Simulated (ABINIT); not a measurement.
**HfC: geometry relaxation (part 1 of 4)**

The run: geometry relaxation of HfC (P6₃/mmc, 4 atoms in the cell). Method and program: Kohn-Sham DFT of a periodic cell, PBEsol, PseudoDojo NC SR PBEsol v0.4.1 standard, no spin polarisation (ABINIT 10.8.3).

The structure derives from a Materials Project entry.

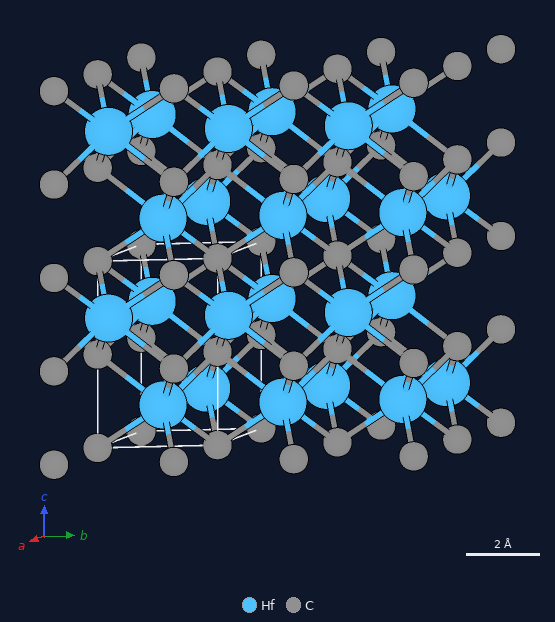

The structure as given in the input (ball-and-stick view of the cell of the calculation, repeated 2 × 3 × 2, seen slightly off an axis). An atom can appear more than once, as a periodic image. Near neighbours in the periodic cell (some may lie outside the picture): Hf has 6 C at 2.33 Å; C has 6 Hf at 2.33 Å.

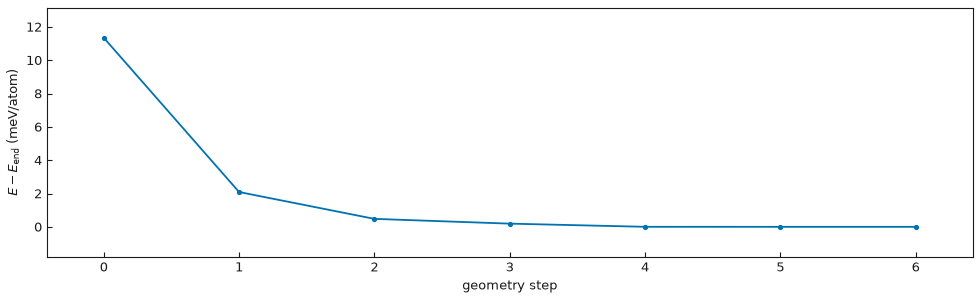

Progress of the relaxation, step by step (steps are counted from 0).

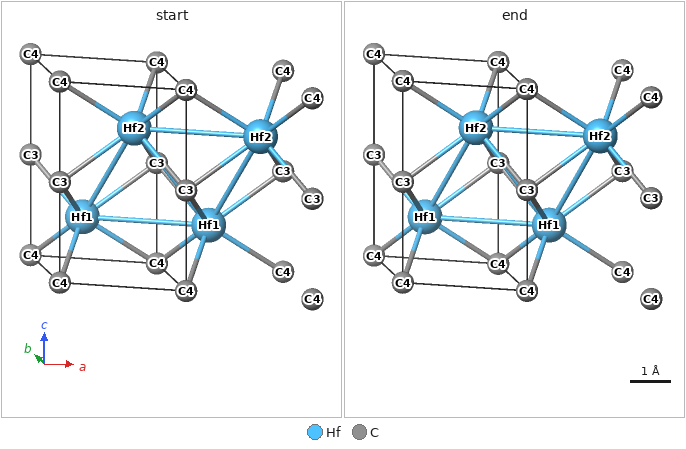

Before (left) and after (right) the relaxation, at one scale (ball-and-stick view of the cell of the calculation, repeated 2 × 1 × 1, seen slightly off an axis). The energy falls by 11.3 meV per atom in 6 geometry steps. All forces vanish by symmetry, so only the cell relaxes. No atom moves by more than 0.005 Å relative to the cell. The drawn cell changes as follows: a = b 3.343 → 3.288 Å (−1.6 %), c 5.203 → 5.220 Å (+0.3 %); the volume changes by −2.9 %. Among the contacts that change: Hf1–Hf1 3.343 → 3.288 Å, Hf1–C3 2.327 → 2.304 Å, Hf1–Hf2 3.239 → 3.227 Å. The space group stays P6_3/mmc (No. 194). (Atoms are counted from 1 in the order of the input.)

The input that produced these results follows, with the program's output.

The input
```
# Pseudopotentials
pp_dirpath "./"
pseudos "Hf.upf, C.upf"

# Structure
acell 6.3171013117 6.3171013116 9.8317045648
rprim
     1.0000000000     0.0000000000     0.0000000000
    -0.5000000000     0.8660254038     0.0000000000
     0.0000000000     0.0000000000     1.0000000000
ntypat 2
znucl 72 6
natom 4
typat 1 1 2 2
chkprim 0
chksymtnons 0
tolsym 1.0e-6
xred
            1/3            2/3            1/4
            2/3            1/3            3/4
            0.0            0.0            1/2
            0.0            0.0            0.0

# Plane-wave basis
ecut 41.0
ecutsm 0.5

# k points
kptopt 1
ngkpt 7 7 4
nshiftk 1
shiftk 0.0 0.0 0.0

# Exchange and correlation
ixc -116133

# Bands and occupations
nband 20
occopt 3
tsmear 0.05 eV

# SCF cycle
nstep 80
tolvrs 1.0e-12

# Output
iomode 3
prteig 0
prtebands 0
prtwf 0
prtden 0

# Relaxation
ionmov 2
optcell 2
ntime 50
tolmxf 2.0e-5
dilatmx 1.08
```

Run as:
```bash
mpirun --bind-to none -np 4 abinit run.abi > log 2>&1
```

What the program printed
```
.Version 10.8.3 of ABINIT
 Symmetries : space group P6_3/m m c (#194); Bravais hP (primitive hexag.)
================================================================================
 Values of the parameters that define the memory need of the present run
     intxc =       0    ionmov =       2      iscf =       7    lmnmax =       8
     lnmax =       8     mgfft =      64  mpssoang =       4    mqgrid =    3061
     natom =       4  nloc_mem =       1    nspden =       1   nspinor =       1
    nsppol =       1      nsym =      24    n1xccc =    2501    ntypat =       2
    occopt =       3   xclevel =       2
       mpw =        5388          nfft =      102400          nkpt =          24
================================================================================
================================================================================

--------------------------------------------------------------------------------
------------- Echo of variables that govern the present computation ------------
--------------------------------------------------------------------------------
 -outvars: echo values of preprocessed input variables --------
            acell      6.3171013117E+00  6.3171013116E+00  9.8317045648E+00 Bohr
              amu      1.78490000E+02  1.20110000E+01
          chkprim           0
      chksymtnons           0
          dilatmx      1.08000000E+00
             ecut      4.10000000E+01 Hartree
           ecutsm      5.00000000E-01 Hartree
           ionmov           2
              ixc     -116133
         kptrlatt        7    0    0      0    7    0      0    0    4
          kptrlen      3.93268183E+01
            natom           4
            nband          20
            ngfft          40      40      64
             nkpt          24
            nstep          80
             nsym          24
            ntime          50
           ntypat           2
           occopt           3
          optcell           2
           prtden           0
        prtebands           0
           prteig           0
            prtwf           0
            rprim      1.0000000000E+00  0.0000000000E+00  0.0000000000E+00
                      -5.0000000000E-01  8.6602540380E-01  0.0000000000E+00
                       0.0000000000E+00  0.0000000000E+00  1.0000000000E+00
          spgroup         194
           tolmxf      2.00000000E-05
           tolsym      1.00000000E-06
           tolvrs      1.00000000E-12
           tsmear      1.83746611E-03 Hartree
            typat      1  1  2  2
           xangst      1.7639023288E-11  1.9300046143E+00  1.3006784991E+00
                       1.6714330254E+00  9.6500230716E-01  3.9020354974E+00
                       0.0000000000E+00  0.0000000000E+00  2.6013569982E+00
                       0.0000000000E+00  0.0000000000E+00  0.0000000000E+00
            xcart      3.3332923142E-11  3.6471801428E+00  2.4579261412E+00
                       3.1585506559E+00  1.8235900714E+00  7.3737784236E+00
                       0.0000000000E+00  0.0000000000E+00  4.9158522824E+00
                       0.0000000000E+00  0.0000000000E+00  0.0000000000E+00
             xred      3.3333333333E-01  6.6666666667E-01  2.5000000000E-01
                       6.6666666667E-01  3.3333333333E-01  7.5000000000E-01
                       0.0000000000E+00  0.0000000000E+00  5.0000000000E-01
                       0.0000000000E+00  0.0000000000E+00  0.0000000000E+00
            znucl       72.00000    6.00000

================================================================================

 chkinp: Checking input parameters for consistency.

================================================================================
== DATASET  1 ==================================================================

--- !DatasetInfo
iteration_state: {dtset: 1, }
dimensions: {natom: 4, nkpt: 24, mband: 20, nsppol: 1, nspinor: 1, nspden: 1, mpw: 5388, }
cutoff_energies: {ecut:  41.0, pawecutdg:  -1.0, }
electrons: {nelect:   3.20000000E+01, charge:   0.00000000E+00, occopt:   3.00000000E+00, tsmear:   1.83746611E-03, }
meta: {optdriver: 0, ionmov: 2, optcell: 2, iscf: 7, paral_kgb: 0, }
...

 Real(R)+Recip(G) space primitive vectors, cartesian coordinates (Bohr,Bohr^-1):
 R(1)=  6.3171013  0.0000000  0.0000000  G(1)=  0.1583005  0.0913948  0.0000000
 R(2)= -3.1585507  5.4707702  0.0000000  G(2)=  0.0000000  0.1827896  0.0000000
 R(3)=  0.0000000  0.0000000  9.8317046  G(3)=  0.0000000  0.0000000  0.1017118
 Unit cell volume ucvol=  3.3977791E+02 bohr^3
 Angles (23,13,12)=  9.00000000E+01  9.00000000E+01  1.20000000E+02 degrees

 getcut: wavevector=  0.0000  0.0000  0.0000  ngfft=  40  40  64
         ecut(hartree)=     47.822   => boxcut(ratio)=   2.03405

--- Pseudopotential description ------------------------------------------------
- pspini: atom type   1  psp file is ./Hf.upf
  72.00000  12.00000  180301                  znucl, zion, pspdat
12 -116133 3 -1 1656                          pspcod,pspxc,lmax,lloc,mmax
     nproj     2     2     2     2

- pspini: atom type   2  psp file is ./C.upf
   6.00000   4.00000  180301                  znucl, zion, pspdat
12 -116133 1 -1 1248                          pspcod,pspxc,lmax,lloc,mmax
     nproj     2     2     0     0

   1.68575360E+03                                ecore*ucvol(ha*bohr**3)
--------------------------------------------------------------------------------

================================================================================

=== [ionmov= 2] Broyden-Fletcher-Goldfarb-Shanno method (forces)
================================================================================

--- Iteration: ( 1/50) Internal Cycle: (1/1)
--------------------------------------------------------------------------------

---SELF-CONSISTENT-FIELD CONVERGENCE--------------------------------------------

--- !BeginCycle
iteration_state: {dtset: 1, itime: 1, icycle: 1, }
solver: {iscf: 7, nstep: 80, nline: 4, wfoptalg: 0, }
tolerances: {tolvrs: 1.00E-12, }
...

     iter   Etot(hartree)      deltaE(h)  residm     vres2
 ETOT  1  -124.54863410502    -1.245E+02 1.677E-01 1.807E+03
 ETOT  2  -124.53431307169     1.432E-02 3.962E-02 2.208E+03
 ETOT  3  -124.89169411183    -3.574E-01 9.232E-03 1.838E+00
 ETOT  4  -124.89249977994    -8.057E-04 3.479E-03 5.251E-02
 ETOT  5  -124.89250912111    -9.341E-06 1.173E-03 5.140E-03
 ETOT  6  -124.89250998774    -8.666E-07 6.751E-04 2.385E-05
 ETOT  7  -124.89250999233    -4.590E-09 3.046E-04 3.080E-07
 ETOT  8  -124.89250999239    -6.240E-11 2.237E-04 2.454E-09
 ETOT  9  -124.89250999239    -1.378E-12 1.395E-04 3.254E-11
 ETOT 10  -124.89250999239     8.669E-13 2.065E-04 1.163E-12
 ETOT 11  -124.89250999239     7.532E-13 1.145E-04 9.046E-15

 At SCF step   11       vres2   =  9.05E-15 < tolvrs=  1.00E-12 =>converged.

 Cartesian components of stress tensor (hartree/bohr^3)
  sigma(1 1)=  3.04724913E-04  sigma(3 2)=  0.00000000E+00
  sigma(2 2)=  3.04724913E-04  sigma(3 1)=  0.00000000E+00
  sigma(3 3)=  1.14232168E-04  sigma(2 1)= -1.36240735E-13

--- !ResultsGS
iteration_state: {dtset: 1, itime: 1, icycle: 1, }
comment   : Summary of ground state results
lattice_vectors:
- [  6.3171013,   0.0000000,   0.0000000, ]
- [ -3.1585507,   5.4707702,   0.0000000, ]
- [  0.0000000,   0.0000000,   9.8317046, ]
lattice_lengths: [   6.31710,    6.31710,    9.83170, ]
lattice_angles: [ 90.000,  90.000, 120.000, ] # degrees, (23, 13, 12)
lattice_volume:   3.3977791E+02
convergence: {deltae:  7.532E-13, res2:  9.046E-15, residm:  1.145E-04, diffor: null, }
etotal    :  -1.24892510E+02
entropy   :   0.00000000E+00
fermie    :   4.19961146E-01
cartesian_stress_tensor: # hartree/bohr^3
- [  3.04724913E-04,  -1.36240735E-13,   0.00000000E+00, ]
- [ -1.36240735E-13,   3.04724913E-04,   0.00000000E+00, ]
- [  0.00000000E+00,   0.00000000E+00,   1.14232168E-04, ]
pressure_GPa:  -7.0972E+00
xred      :
- [  3.3333E-01,   6.6667E-01,   2.5000E-01, Hf]
- [  6.6667E-01,   3.3333E-01,   7.5000E-01, Hf]
- [  0.0000E+00,   0.0000E+00,   5.0000E-01,  C]
- [  0.0000E+00,   0.0000E+00,   0.0000E+00,  C]
cartesian_forces: # hartree/bohr
- [  7.99213048E-29,  -2.76855521E-29,   2.67454777E-32, ]
- [ -6.92651308E-29,   3.38378970E-29,  -8.02364331E-32, ]
- [ -5.32808699E-30,  -3.07617246E-30,   2.67454777E-32, ]
- [ -5.32808699E-30,  -3.07617246E-30,   2.67454777E-32, ]
force_length_stats: {min:   6.15240305E-30, max:   8.45807630E-29, mean:   4.34935679E-29, }
...

 Integrated electronic density in atomic spheres:
 ------------------------------------------------
 Atom  Sphere_radius  Integrated_density
    1        2.00000          8.43706728
    2        2.00000          8.43706728
    3        2.00000          3.82132004
    4        2.00000          3.82132004

---OUTPUT-----------------------------------------------------------------------

 Cartesian coordinates (xcart) [bohr]
  3.33329231420170E-11  3.64718014281593E+00  2.45792614120000E+00
  3.15855065586667E+00  1.82359007140797E+00  7.37377842360000E+00
  0.00000000000000E+00  0.00000000000000E+00  4.91585228240000E+00
  0.00000000000000E+00  0.00000000000000E+00  0.00000000000000E+00
 Reduced coordinates (xred)
  3.33333333333333E-01  6.66666666666667E-01  2.50000000000000E-01
  6.66666666666667E-01  3.33333333333333E-01  7.50000000000000E-01
  0.00000000000000E+00  0.00000000000000E+00  5.00000000000000E-01
  0.00000000000000E+00  0.00000000000000E+00  0.00000000000000E+00
 Cartesian forces (fcart) [Ha/bohr]; max,rms= 7.99213E-29 3.31314E-29 (free atoms)
  7.99213047931285E-29 -2.76855521024506E-29  2.67454776880818E-32
 -6.92651308207114E-29  3.38378970138465E-29 -8.02364330642455E-32
 -5.32808698620857E-30 -3.07617245569798E-30  2.67454776880818E-32
 -5.32808698620857E-30 -3.07617245569798E-30  2.67454776880818E-32
 Gradient of E wrt nuclear positions in reduced coordinates (gred)
 -5.04870979341448E-28  4.03896783473158E-28 -2.62953635073671E-31
  4.37554848762588E-28 -4.03896783473158E-28  7.88860905221012E-31
  3.36580652894298E-29 -2.37034642476218E-45 -2.62953635073671E-31
  3.36580652894298E-29 -2.37034642476218E-45 -2.62953635073671E-31
 Scale of Primitive Cell (acell) [bohr]
  6.31710131170000E+00  6.31710131160000E+00  9.83170456480000E+00
 Real space primitive translations (rprimd) [bohr]
  6.31710131170000E+00  0.00000000000000E+00  0.00000000000000E+00
 -3.15855065580000E+00  5.47077021422390E+00  0.00000000000000E+00
  0.00000000000000E+00  0.00000000000000E+00  9.83170456480000E+00
 Unitary Cell Volume (ucvol) [Bohr^3]=  3.39777906067740E+02
 Angles (23,13,12)= [degrees]
  9.00000000000000E+01  9.00000000000000E+01  1.19999999999554E+02
 Lengths [Bohr]
  6.31710131170000E+00  6.31710131168513E+00  9.83170456480000E+00
 Stress tensor in cartesian coordinates (strten) [Ha/bohr^3]
  3.04724913242488E-04 -1.36240734839635E-13  0.00000000000000E+00
 -1.36240734839635E-13  3.04724913178730E-04  0.00000000000000E+00
  0.00000000000000E+00  0.00000000000000E+00  1.14232168103854E-04
 Total energy (etotal) [Ha]= -1.24892509992393E+02

--- Iteration: ( 2/50) Internal Cycle: (1/1)
--------------------------------------------------------------------------------

---SELF-CONSISTENT-FIELD CONVERGENCE--------------------------------------------

--- !BeginCycle
iteration_state: {dtset: 1, itime: 2, icycle: 1, }
solver: {iscf: 7, nstep: 80, nline: 4, wfoptalg: 0, }
tolerances: {tolvrs: 1.00E-12, }
...

     iter   Etot(hartree)      deltaE(h)  residm     vres2
 ETOT  1  -124.89221314254    -1.249E+02 9.233E-04 1.630E+01
 ETOT  2  -124.89338956431    -1.176E-03 2.733E-03 3.076E+00
 ETOT  3  -124.89367085545    -2.813E-04 1.154E-02 1.191E+00
 ETOT  4  -124.89387005900    -1.992E-04 6.529E-02 4.451E-03
 ETOT  5  -124.89387080481    -7.458E-07 3.177E-02 5.045E-05
 ETOT  6  -124.89387081162    -6.819E-09 4.989E-02 1.943E-07
 ETOT  7  -124.89387081167    -4.087E-11 2.059E-02 1.802E-09
 ETOT  8  -124.89387081166     1.947E-12 3.413E-02 4.440E-11
 ETOT  9  -124.89387081167    -3.254E-12 1.332E-02 2.634E-13

 At SCF step    9       vres2   =  2.63E-13 < tolvrs=  1.00E-12 =>converged.

 Cartesian components of stress tensor (hartree/bohr^3)
  sigma(1 1)=  1.14910277E-04  sigma(3 2)=  0.00000000E+00
  sigma(2 2)=  1.14910277E-04  sigma(3 1)=  0.00000000E+00
  sigma(3 3)= -2.13894519E-05  sigma(2 1)= -1.40447425E-13

--- !ResultsGS
iteration_state: {dtset: 1, itime: 2, icycle: 1, }
comment   : Summary of ground state results
lattice_vectors:
- [  6.2593520,   0.0000000,   0.0000000, ]
- [ -3.1296760,   5.4207578,   0.0000000, ]
- [  0.0000000,   0.0000000,   9.7980117, ]
lattice_lengths: [   6.25935,    6.25935,    9.79801, ]
lattice_angles: [ 90.000,  90.000, 120.000, ] # degrees, (23, 13, 12)
lattice_volume:   3.3245076E+02
convergence: {deltae: -3.254E-12, res2:  2.634E-13, residm:  1.332E-02, diffor: null, }
etotal    :  -1.24893871E+02
entropy   :   0.00000000E+00
fermie    :   4.30161017E-01
cartesian_stress_tensor: # hartree/bohr^3
- [  1.14910277E-04,  -1.40447425E-13,   0.00000000E+00, ]
- [ -1.40447425E-13,   1.14910277E-04,   0.00000000E+00, ]
- [  0.00000000E+00,   0.00000000E+00,  -2.13894519E-05, ]
pressure_GPa:  -2.0441E+00
xred      :
- [  3.3333E-01,   6.6667E-01,   2.5000E-01, Hf]
- [  6.6667E-01,   3.3333E-01,   7.5000E-01, Hf]
- [ -1.1246E-30,  -5.6229E-31,   5.0000E-01,  C]
- [ -1.1246E-30,  -5.6229E-31,   2.7203E-33,  C]
cartesian_forces: # hartree/bohr
- [ -4.30179552E-29,   2.98037136E-28,  -0.00000000E+00, ]
- [  4.30179552E-29,  -3.47709992E-28,  -0.00000000E+00, ]
- [ -0.00000000E+00,   2.48364280E-29,  -0.00000000E+00, ]
- [ -0.00000000E+00,   2.48364280E-29,  -0.00000000E+00, ]
force_length_stats: {min:   2.48364280E-29, max:   3.50360932E-28, mean:   1.75289869E-28, }
...

 Integrated electronic density in atomic spheres:
```

The PBEsol cell relaxation behind this (4 atoms in its input) needed 2.4 min on 4 MPI ranks of Arm Neoverse V2. The host was shared with other jobs, which can slow a run.
